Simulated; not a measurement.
**Run report: GeSe, band-structure calculation (part 1 of 2)**

The run: band-structure calculation of GeSe (8 atoms in the cell). Method and program: DFT, PBE with spin-orbit coupling, plane waves, PAW.

The structure derives from an entry of the Crystallography Open Database. The geometry comes from this level: r2scan-rvv10. Figures and captions count atoms from 1; the log counts them from 0 in places.

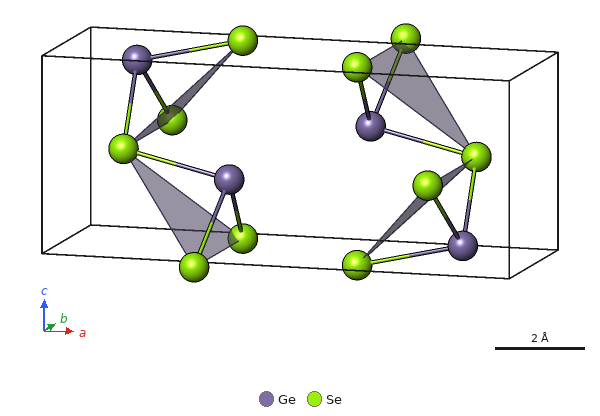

The structure (polyhedral view of the cell of the calculation, seen slightly off an axis; polyhedra are completed across the faces of the cell).

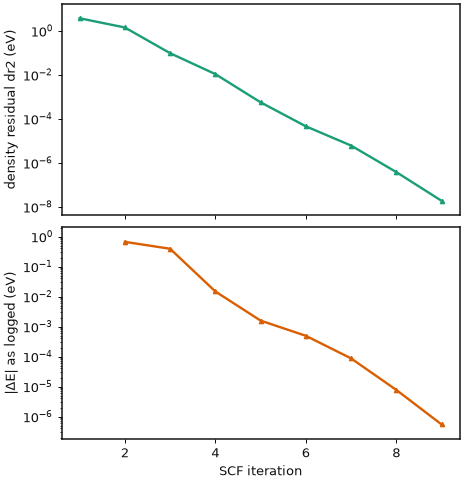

Convergence of the self-consistent field: density residual dr2 and size of the energy change against the SCF iteration. The residual falls at every step.

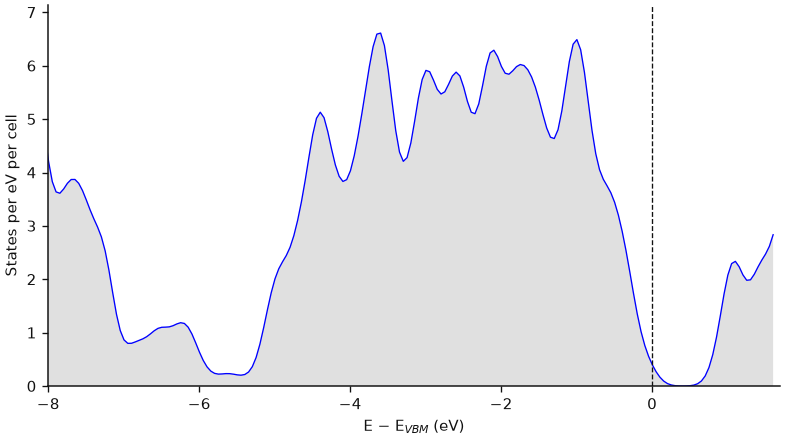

Density of states (the curve is built from the levels of the k mesh with Gaussians 0.3 eV wide, which also blur the band edges), with energies from the valence-band top. There is a gap of 0.80 eV on the k-point mesh. The curves stop near 1.2 eV above the Fermi level, where the computed bands end. Small ripples come from the finite k-point mesh.

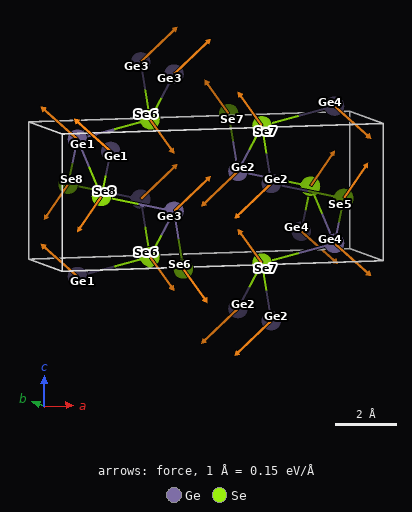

Forces on the atoms as orange arrows (ball-and-stick view of the cell of the calculation, seen slightly off an axis; neighbours outside the cell are drawn fainter; atoms are numbered from 1 in the order of the input). The largest act on all 4 Ge atoms (0.26 eV/Å); all 4 Se atoms (0.22 eV/Å). The geometry is not a stationary point of this energy.

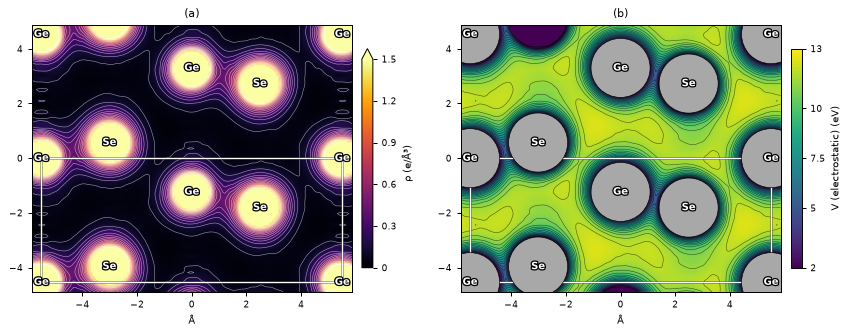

(a) valence electron density; (b) electrostatic potential (local pseudopotential plus Hartree) felt by an electron on the (010) plane of the conventional cell. Grey discs, where drawn, cover atomic cores. Atoms in the plane: Ge and Se. Ge–Se (2.56 Å): the density is about 0.45 e/Å³ at the midpoint. Away from the nuclei the density in this plane falls to 0.005 e/Å³ at its lowest. Outside the cores the potential energy rises away from the atoms and is highest about 2.2 Å from the nearest atoms; outside the discs it spans about 10 eV, and its zero is arbitrary. In a PAW calculation such maps are meaningful between the atoms, not at the nuclei.

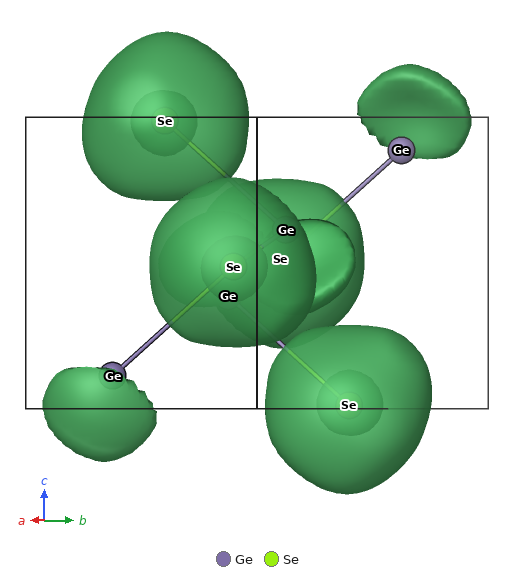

Isosurface of the electron localisation function at 0.6 (green), seen along [110]. Core shells and regions of very low density are left out. Sticks mark near contacts. The outline is the cell set on symmetry axes. Profiles from the grid: Ge–Se (2.56 Å): the ELF is about 0.70 at the midpoint.

These pictures come from the run below.

### Input
```yaml
crystal:
  lattice:
    - [11.0103042339, 0.0, 0.0]
    - [0.0, 3.8043314356, 0.0]
    - [0.0, 0.0, 4.536377452]
  atoms:
    - { symbol: Ge, position: [0.1254375735, 0.75, 0.8860310481] }
    - { symbol: Ge, position: [0.6254375735, 0.75, 0.6139689519] }
    - { symbol: Ge, position: [0.3745624265, 0.25, 0.3860310481] }
    - { symbol: Ge, position: [0.8745624265, 0.25, 0.1139689519] }
    - { symbol: Se, position: [0.8516134864, 0.75, 0.4877997614] }
    - { symbol: Se, position: [0.3516134864, 0.75, 0.0122002386] }
    - { symbol: Se, position: [0.6483865136, 0.25, 0.9877997614] }
    - { symbol: Se, position: [0.1483865136, 0.25, 0.5122002386] }
kpoints:
  mp_grid: { grid: [2, 6, 6] }
  band_path:
    path:
      - [0.0, 0.0, 0.0]
      - [0.5, 0.0, 0.0]
      - [0.5, 0.5, 0.0]
      - [0.0, 0.5, 0.0]
      - [0.0, 0.0, 0.5]
      - [0.5, 0.0, 0.5]
      - [0.5, 0.5, 0.5]
      - [0.0, 0.5, 0.5]
    npoints: 1
hamiltonian:
  xc: pbe
scf:
  occupations: { method: fermi_dirac, width: 0.02 }
  n_extra_bands: 12
magnetization:
  noncollinear: true
  spin_orbit: true
output:
  forces: true
  stress: true
  eigenvalues: true
  write_density: true
  write_potential: true
  elf: true
  volumetric_format: npy
```

Launch command:
```bash
dft run input.yaml --threads 4 --pin off --max-ram 7372MiB --backend cpu --events-out ev --progress --plain --runs-dir out
```

### What the program printed
```
scf.n_extra_bands = 12 over 120 filled bands (N_el = 120.0): the run solves 132 bands
Engine: dft, aarch64-unknown-linux-gnu
Pseudopotentials: kind: paw_fr
Pseudopotential: Ge, paw_fr, valence charge 14, recommended cutoff 420 eV (normal), Ge.paw#standard-fr
Pseudopotential: Se, paw_fr, valence charge 16, recommended cutoff 420 eV (normal), Se.paw#standard-fr
Functional definition: PBE
  parameter kappa = 0.804
  parameter beta = 0.06672455060314922
  exchange = pbe_x(kappa = kappa, mu = beta*pi^2/3)
  correlation = pbe_c(beta = beta)
non-collinear run that drives no moment, with spin-orbit: no starting moment large enough to seed its density (crystal.atoms[].spin), no starting occupations that ask for one, no magnetisation constraint and no magnetic field, so the semilocal B_xc is pinned to zero
Crystal: 8 atoms, lattice volume = 190.015 Å³
Basis set: ecut = 420 eV, 3735 PW (Γ), exchange–correlation on 150×54×64 points (8 copies of the dense FFT grid, shifted against one another)
Bands: 132, of which v1, the nominal top of the filled ones, is band 120 counted from 1 (119 counted from 0)
Symmetry: 8 space group operations + 8 with time reversal
Magnetic group: BNS 62.442 (UNI 540), of the structure as read, at distance tolerance 5.7e-5 Å
k-points: 32 of 72
Projection manifold: j_resolved (fully-relativistic pseudo-atomic orbitals)
Non-local potential: Ge, projectors of the file, l = 0: 2, l = 1: 4, l = 2: 6, l = 3: 2
Non-local potential: Se, projectors of the file, l = 0: 2, l = 1: 4, l = 2: 6, l = 3: 2
PAW form: soft (Blöchl's): semilocal exchange-correlation on the pseudo side does not see the compensation charge
PAW one-centre angular grid: Ge, 590 points (default); XC on 64 Gauss nodes
PAW one-centre angular grid: Se, 590 points (default); XC on 96 Gauss nodes
Initial density: superposition of atomic densities (chi_scale 0.1, normalization cell, long waves kept (reshape's long-wave potential 0.02 eV rms))
Initial wavefunctions: pseudopotential atomic-orbital guess
Functional: x = pbe(κ = 0.804, μ = 0.2195149727645171), c = pbe(β = 0.06672455060314922)
SCF iter   1: F=—  HF=-39060.112864 eV  |F-HF|=—  |Δ(HF+E_count)|=         —  Δρ=3.67e-2  dr2=3.73e0  dr2_m=0.00e0 (ungated)  ethr=3.10e-3  |M|=0.00e0 ∫|m|=0.00e0 μB  |m|>n=0.0e0 m-floor=0.0e0 τ_xc=0.0e0  β_m=0.30  ⟨swp⟩=5.8  Hψ=8611  notcnv=0
preconditioner: auto → Resta (q_TF=auto, 2.527 Å⁻¹)  ε∞=5.5  [insulator: Δε(μ)=0.547 eV  Ē_g=8.062 eV  σ=0.020 eV  W_gap=1.00  n_scr=56 (ndim 8)  ℏωp=17.0 eV  f_vac=0.000  D(μ)=0.00/eV (n_scr^D=0)  ε∞_Penn≈5.5]
spin=Noncollinear: Resta preconditioning applied to the charge; magnetization (m_x, m_y, m_z) channels mix plain (no charge-response kernel on spin).
SCF iter   2: F=—  HF=-39059.448331 eV  |F-HF|=—  |Δ(HF+E_count)|=   6.65e-1  Δρ=2.41e-2  dr2=1.42e0  dr2_m=0.00e0 (ungated)  ethr=3.10e-3  |M|=0.00e0 ∫|m|=0.00e0 μB  |m|>n=0.0e0 m-floor=0.0e0 τ_xc=0.0e0  β_m=0.52  ⟨swp⟩=2.0  Hψ=2667  notcnv=0  defer=170
SCF iter   3: F=—  HF=-39059.056811 eV  |F-HF|=—  |Δ(HF+E_count)|=   3.92e-1  Δρ=7.68e-3  dr2=9.63e-2  dr2_m=0.00e0 (ungated)  ethr=1.18e-3  |M|=0.00e0 ∫|m|=0.00e0 μB  |m|>n=0.0e0 m-floor=0.0e0 τ_xc=0.0e0  β_m=0.60  ⟨swp⟩=2.1  Hψ=2550  notcnv=0  defer=170
SCF iter   4: F=—  HF=-39059.042009 eV  |F-HF|=—  |Δ(HF+E_count)|=   1.48e-2  Δρ=2.20e-3  dr2=1.08e-2  dr2_m=0.00e0 (ungated)  ethr=8.02e-5  |M|=0.00e0 ∫|m|=0.00e0 μB  |m|>n=0.0e0 m-floor=0.0e0 τ_xc=0.0e0  β_m=0.73  ⟨swp⟩=2.5  Hψ=3114  notcnv=0  defer=174
SCF iter   5: F=—  HF=-39059.043594 eV  |F-HF|=—  |Δ(HF+E_count)|=   1.58e-3  Δρ=5.23e-4  dr2=5.64e-4  dr2_m=0.00e0 (ungated)  ethr=9.01e-6  |M|=0.00e0 ∫|m|=0.00e0 μB  |m|>n=0.0e0 m-floor=0.0e0 τ_xc=0.0e0  β_m=0.87  ⟨swp⟩=2.0  Hψ=2759  notcnv=0  defer=174
SCF iter   6: F=—  HF=-39059.044085 eV  |F-HF|=—  |Δ(HF+E_count)|=   4.92e-4  Δρ=1.71e-4  dr2=4.58e-5  dr2_m=0.00e0 (ungated)  ethr=4.70e-7  |M|=0.00e0 ∫|m|=0.00e0 μB  |m|>n=0.0e0 m-floor=0.0e0 τ_xc=0.0e0  β_m=0.76  ⟨swp⟩=2.0  Hψ=3305  notcnv=0  defer=174
SCF iter   7: F=—  HF=-39059.043999 eV  |F-HF|=—  |Δ(HF+E_count)|=   8.69e-5  Δρ=6.41e-5  dr2=6.10e-6  dr2_m=0.00e0 (ungated)  ethr=3.81e-8  |M|=0.00e0 ∫|m|=0.00e0 μB  |m|>n=0.0e0 m-floor=0.0e0 τ_xc=0.0e0  β_m=0.85  ⟨swp⟩=2.0  Hψ=4022  notcnv=0  defer=174
SCF iter   8: F=—  HF=-39059.044006 eV  |F-HF|=—  |Δ(HF+E_count)|=   7.73e-6  Δρ=1.49e-5  dr2=3.80e-7  dr2_m=0.00e0 (ungated)  ethr=5.09e-9  |M|=0.00e0 ∫|m|=0.00e0 μB  |m|>n=0.0e0 m-floor=0.0e0 τ_xc=0.0e0  β_m=0.93  ⟨swp⟩=2.0  Hψ=3945  notcnv=0  defer=174
SCF iter   9: F=-39059.044007 eV  HF=-39059.044007 eV  |F-HF|=2.02e-8  |Δ(HF+E_count)|=   5.47e-7  Δρ=3.29e-6  dr2=1.88e-8  dr2_m=0.00e0 (ungated)  ethr=8.33e-11  |M|=0.00e0 ∫|m|=0.00e0 μB  |m|>n=0.0e0 m-floor=0.0e0 τ_xc=0.0e0  ⟨swp⟩=12.2  Hψ=15105  notcnv=0
SCF 1 converged in 9 iterations: F = -39059.044007 eV  dr2 = 1.88e-8
  greatest PAW one-centre occupation: 0.999 electrons in one spin orbital (limit 2), on the Se atom at site 4 (counted from 0), in its partial waves of l = 2
NSCF: frozen V_eff on 8 k-points
SCF converged after 9 iterations
Magnetization: |M| = 0.0000 μB,  M = (+0.0000, +0.0000, +0.0000) μB
Absolute magnetization: 0.0000 μB (∫|m|)
  site 0: m = (+0.0000, +0.0000, +0.0000) μB, |m| = 0.0000 μB  (R = 1.05 Å)
  site 1: m = (+0.0000, +0.0000, +0.0000) μB, |m| = 0.0000 μB  (R = 1.05 Å)
  site 2: m = (+0.0000, +0.0000, +0.0000) μB, |m| = 0.0000 μB  (R = 1.05 Å)
  site 3: m = (+0.0000, +0.0000, +0.0000) μB, |m| = 0.0000 μB  (R = 1.05 Å)
  site 4: m = (+0.0000, +0.0000, +0.0000) μB, |m| = 0.0000 μB  (R = 1.05 Å)
  site 5: m = (+0.0000, +0.0000, +0.0000) μB, |m| = 0.0000 μB  (R = 1.05 Å)
  site 6: m = (+0.0000, +0.0000, +0.0000) μB, |m| = 0.0000 μB  (R = 1.05 Å)
  site 7: m = (+0.0000, +0.0000, +0.0000) μB, |m| = 0.0000 μB  (R = 1.05 Å)
Free energy (F): -39059.044007 eV
Harris-Foulkes:  -39059.044007 eV  (|F-HF|=2.02e-8)
Internal energy: -39059.044007 eV  (E = F + TS)
E sigma→0 (E₀):  -39059.044007 eV
Fermi energy:    8.604416 eV
--- Per-component energies (eV) ---
  E_band       = -2129.458831
  E_kinetic    = 912.726574
  E_local      = -19209.639781  (includes V_loc(G=0)·N_el)
  E_nonlocal   = -723.332954
  E_hartree    = 8941.334015
  E_xc         = -718.335548
  E_vxc        = -649.146692  (∫ρ·V_xc dr)
  E_paw        = -15708.754408  (= ΣΔE_a)
  E_vpaw       = -342.736126  (= ΣTr[D̂ρ^β])
  E_aug_tail   = -0.001241  (compensation charges beyond the density's cutoff)
  E_ewald      = -12553.040665
  E_smearing   = -0.000000  (= −TS)
  E_closure    = 0.000000  (closes the sum)
  Σ components = -39059.044007   (vs F -39059.044007, Δ=0.00e0)
--- Forces (eV/Å), atoms counted from 1 ---
  atom   1  Ge    -0.19726970     0.00000000     0.17558886
  atom   2  Ge    -0.19726970    -0.00000000    -0.17558886
  atom   3  Ge     0.19726970     0.00000000     0.17558886
  atom   4  Ge     0.19726970    -0.00000000    -0.17558886
  atom   5  Se     0.13138091     0.00000000     0.18170419
  atom   6  Se     0.13138091    -0.00000000    -0.18170419
  atom   7  Se    -0.13138091     0.00000000     0.18170419
  atom   8  Se    -0.13138091    -0.00000000    -0.18170419
  max |Σ_I F_I| component: 8.33e-17 eV/Å
--- Stress (GPa, compression-positive) ---
        2.209849       0.000000       0.000000
        0.000000       2.564883      -0.000000
        0.000000      -0.000000       2.018919
  P = ⅓ Tr σ = 2.2646 GPa (22.646 kbar)
--- Band table (eV; the first three rows and the last of 32) ---
```

Run time: the run behind this (8 atoms in its input) took 98 s (wall time) on 4 threads of Arm Neoverse V1, with a peak memory of 2.3 GiB. The host was shared with other jobs. The program was a development build.
